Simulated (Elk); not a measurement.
# Energy of RuSi along an even scaling of the cell

System: RuSi (Pm-3m, 2 atoms in the cell).
Method: Kohn-Sham DFT of a periodic cell, PBEsol, APW+lo converged, no spin polarisation (Elk 11.2.3 (patched build)).

The 7 runs differ only in the geometry, by an even scaling of the cell at fixed fractional positions. The structure derives from a Materials Project entry.

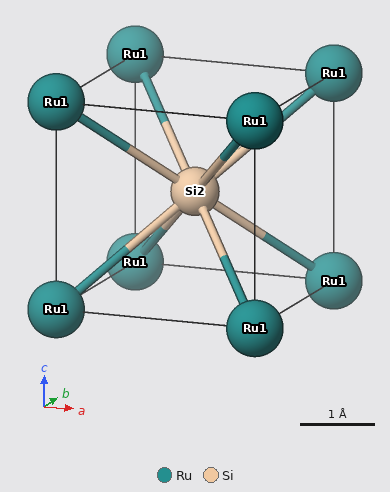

Figure 1. The structure of run 4 (ball-and-stick view of the cell of the calculation, seen slightly off an axis; atoms are numbered from 1 in the order of the input). An atom can appear more than once, as a periodic image.

## Input file (elk.in) of run 4
```
tasks
  0

xctype
  22

rgkmax
  10.0

gmaxvr
  20.0

lmaxapw
  10

lmaxo
  8

nrmtscf
  1.5

nxlo
  2

lorbcnd
  .true.

nempty
  8

epspot
  1e-06

epsengy
  1e-05

maxscl
  120

stype
  3

swidth
  0.001837466

tforce
  .true.

sppath
  './'

avec
  5.51067583773 0.00000000000 0.00000000000
  0.00000000000 5.51067583773 0.00000000000
  0.00000000000 0.00000000000 5.51067583773

atoms
  2
  'Ru.in'
  1
  0.0000000000 0.0000000000 0.0000000000   0.000 0.000 0.000
  'Si.in'
  1
  0.5000000000 0.5000000000 0.5000000000   0.000 0.000 0.000

ngridk
  9 9 9
```

## Species file Ru.in of run 4
```
 'Ru'                                       : spsymb
 'ruthenium'                                : spname
  -44.0000                                  : spzn
   184239.3393                              : spmass
  0.301511E-06    2.4200    45.0592    600    : rminsp, rmt, rmaxsp, nrmt
  15                                        : nstsp
   1   0   1   2.00000  T                   : nsp, lsp, ksp, occsp, spcore
   2   0   1   2.00000  T
   2   1   1   2.00000  T
   2   1   2   4.00000  T
   3   0   1   2.00000  T
   3   1   1   2.00000  T
   3   1   2   4.00000  T
   3   2   2   4.00000  T
   3   2   3   6.00000  T
   4   0   1   2.00000  F
   4   1   1   2.00000  F
   4   1   2   4.00000  F
   4   2   2   4.00000  F
   4   2   3   3.00000  F
   5   0   1   1.00000  F
   1                                        : apword
    0.1500   0  F                           : apwe0, apwdm, apwve
   0                                        : nlx
   6                                        : nlorb
   0   2                                    : lorbl, lorbord
    0.1500   0  F                           : lorbe0, lorbdm, lorbve
    0.1500   1  F
   1   2                                    : lorbl, lorbord
    0.1500   0  F                           : lorbe0, lorbdm, lorbve
    0.1500   1  F
   2   2                                    : lorbl, lorbord
    0.1500   0  F                           : lorbe0, lorbdm, lorbve
    0.1500   1  F
   0   2                                    : lorbl, lorbord
    0.1500   0  F                           : lorbe0, lorbdm, lorbve
   -2.8048   0  T
   1   2                                    : lorbl, lorbord
    0.1500   0  F                           : lorbe0, lorbdm, lorbve
   -1.6670   0  T
   2   2                                    : lorbl, lorbord
    0.1500   0  F                           : lorbe0, lorbdm, lorbve
   -0.1922   0  T
```

## Species file Si.in of run 4
```
 'Si'                                       : spsymb
 'silicon'                                  : spname
  -14.0000                                  : spzn
   51196.73458                              : spmass
  0.534522E-06    2.0500    46.0261    400    : rminsp, rmt, rmaxsp, nrmt
   7                                        : nstsp
   1   0   1   2.00000  T                   : nsp, lsp, ksp, occsp, spcore
   2   0   1   2.00000  T
   2   1   1   2.00000  T
   2   1   2   4.00000  T
   3   0   1   2.00000  F
   3   1   1   1.00000  F
   3   1   2   1.00000  F
   1                                        : apword
    0.1500   0  F                           : apwe0, apwdm, apwve
   0                                        : nlx
  3    : nlorb
   0   2                                    : lorbl, lorbord
    0.1500   0  F                           : lorbe0, lorbdm, lorbve
    0.1500   1  F
   1   2                                    : lorbl, lorbord
    0.1500   0  F                           : lorbe0, lorbdm, lorbve
    0.1500   1  F
   2   2
    0.3000   0  F
    0.3000   1  F
```

Command:
```bash
OMP_NUM_THREADS=2 elk
```

Lattice vectors (Å) and fractional positions of run 4:
```
   2.916124    0.000000    0.000000
   0.000000    2.916124    0.000000
   0.000000    0.000000    2.916124
Ru  0.000000  0.000000  0.000000
Si  0.500000  0.500000  0.500000
```

Run 2 differs from it as follows:
```diff
-  5.51067583773 0.00000000000 0.00000000000
-  0.00000000000 5.51067583773 0.00000000000
-  0.00000000000 0.00000000000 5.51067583773
+  5.43619811554 0.00000000000 0.00000000000
+  0.00000000000 5.43619811554 0.00000000000
+  0.00000000000 0.00000000000 5.43619811554
```

## Results, with one run withheld

| run | volume per atom (Å³) | free energy per atom, from the lowest run given (meV) |
| --- | --- | --- |
| 1 | 11.655 | 36.38 |
| 2 | 11.903 | ? |
| 3 | 12.151 | 2.35 |
| 4 | 12.399 | 0.00 |
| 5 | 12.647 | 6.12 |
| 6 | 12.895 | 19.82 |
| 7 | 13.143 | 40.33 |

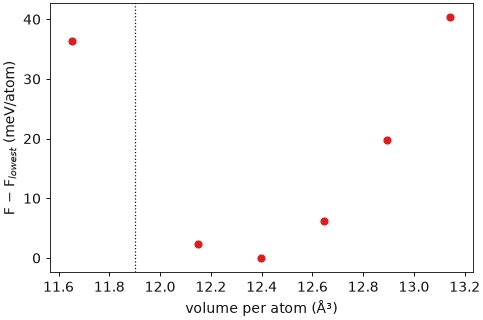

Figure 2. Free energy per atom of the runs given; the dotted line marks run 2.

What should run 2 give?

A cubic polynomial in V^(−2/3) (the Birch–Murnaghan form), fitted to the 6 runs given, misses them by at most 0.01 meV per atom. With x = V^(−2/3) − 0.18601 Å⁻², it reads F = 0.84568 − 1725.4 x + 6.8561e+05 x² + 7.1562e+05 x³ (meV per atom). At run 2 it gives 14.11 meV per atom, and the run itself gives 14.14. The fit has its minimum at 12.340 Å³ per atom, where V d²F/dV² gives 279 GPa: the bulk modulus at this level, since symmetry fixes the shape and the positions.

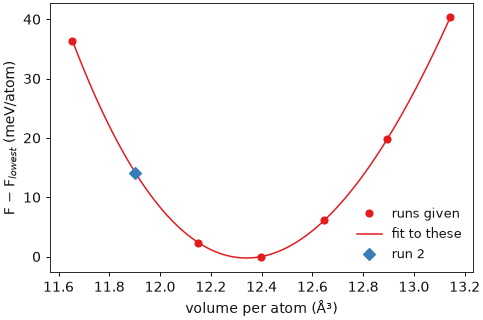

Figure 3. The fit and the withheld run.

## End of the output (run 2)
```
[...]
 core                        :    38.00000000
 valence                     :    20.00000000
 interstitial                :    3.228074294
 muffin-tins (core leakage)
  species : 1 (Ru)
   atom 1                    :    42.80013918     ( -0.9527540215E-06)
  species : 2 (Si)
   atom 1                    :    11.97178653     (  0.2933486591E-02)
 total in muffin-tins        :    54.77192571
 total calculated charge     :    57.99720958
 total charge                :    58.00000000
 error                       :   0.2790419179E-02

┌──────────────────────────────┐
│ Self-consistent loop stopped │
└──────────────────────────────┘

Warning : core states of species 2 leak from the muffin-tin :   0.2933486591E-02

Wrote STATE.OUT

Warning : forces can be off the total's slope at a low rgkmax or by a GGA

Forces :
 species :    1 (Ru)
  atom :    1
   Hellmann-Feynman          :     0.00000000   -0.00000000    0.00000000
   IBS                       :     0.00000000    0.00000000    0.00000000
   total force               :     0.00000000    0.00000000    0.00000000
   total magnitude           :     0.00000000
 species :    2 (Si)
  atom :    1
   Hellmann-Feynman          :     0.00000000    0.00000000    0.00000000
   IBS                       :    -0.00000000    0.00000000    0.00000000
   total force               :    -0.00000000    0.00000000    0.00000000
   total magnitude           :     0.00000000
```

Warnings of the run: core states of species 2 leak from the muffin-tin; forces can be off the total's slope: 2 to 8 per cent in diamond at rgkmax 7 and under, 4e-4 Ha/bohr in iron by PBE: check them with a larger rgkmax.

Time and hardware: 7 timed runs behind this (PBEsol equation of state; inputs of 2 atoms) took 30 to 33 s of wall time each (median 30 s), on 2 threads of Arm Neoverse V1. The hosts were shared with other jobs, which can slow a run.
